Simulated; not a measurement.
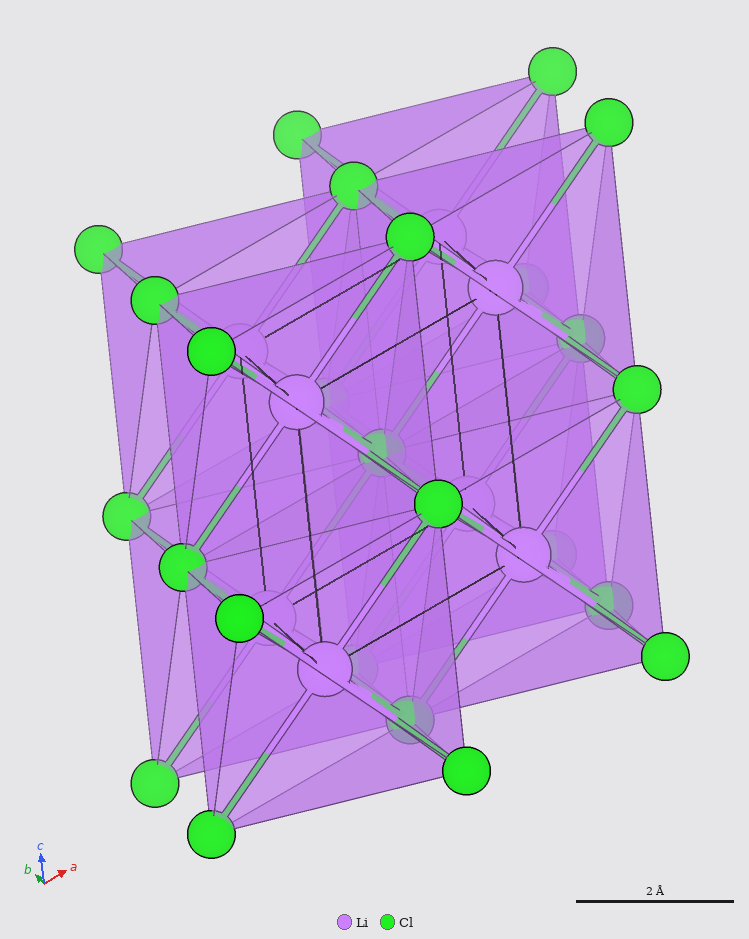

Polyhedral drawing of the structure, looking slightly off an axis. Thin lines show the simulation cell, with boundary atoms drawn in all their periodic places. Some neighbours outside the box are added.

Full input:
```yaml
crystal:
  lattice:
    - [0.0, 2.5560252152, 2.5560252152]
    - [2.5560252152, 0.0, 2.5560252152]
    - [2.5560252152, 2.5560252152, 0.0]
  atoms:
    - { symbol: Li, position: [0.0, 0.0, 0.0] }
    - { symbol: Cl, position: [0.5, 0.5, 0.5] }
kpoints:
  mp_grid: { grid: [8, 8, 8] }
  band_path:
    path:
      - [0.0, 0.0, 0.0]
      - [0.5, 0.0, 0.5]
      - [0.625, 0.25, 0.625]
      - [0.375, 0.375, 0.75]
      - [0.5, 0.5, 0.5]
      - [0.5, 0.25, 0.75]
      - [-0.072917, 0.0, 0.072917]
    npoints: 1
hamiltonian:
  xc: r2scan
scf:
  occupations: { method: fixed }
  n_extra_bands: 4
output:
  forces: true
  stress: true
  eigenvalues: true
  write_density: true
  write_potential: true
  elf: true
  volumetric_format: npy
```
Run as:
```sh
dft run input.yaml --threads 2 --pin off --max-ram 2211MiB --backend cpu --events-out ev --progress --plain --runs-dir out
```

Calculation details: DFT, r2SCAN, plane waves, PAW; E_cut = 500 eV, 8×8×8 k-mesh, no spin polarisation.

What is the band gap, if any?

Answer. An insulator at this level, with a gap of 7.29 eV, indirect, though the smallest direct gap is only 1 meV larger.

What is the pressure at this volume?

Answer. The computed pressure is 0.0 GPa, close to zero.

Its origin is a structure as deposited in the Crystallography Open Database. Earlier steps of the study may have refined or changed the cell and positions. A calculation with the program used it as input.

The r2SCAN single point behind this (2 atoms in its input) took 0.89 s of wall time on 2 threads of Intel Xeon 6975P-C (Granite Rapids). The host was shared, and the program was a development build.
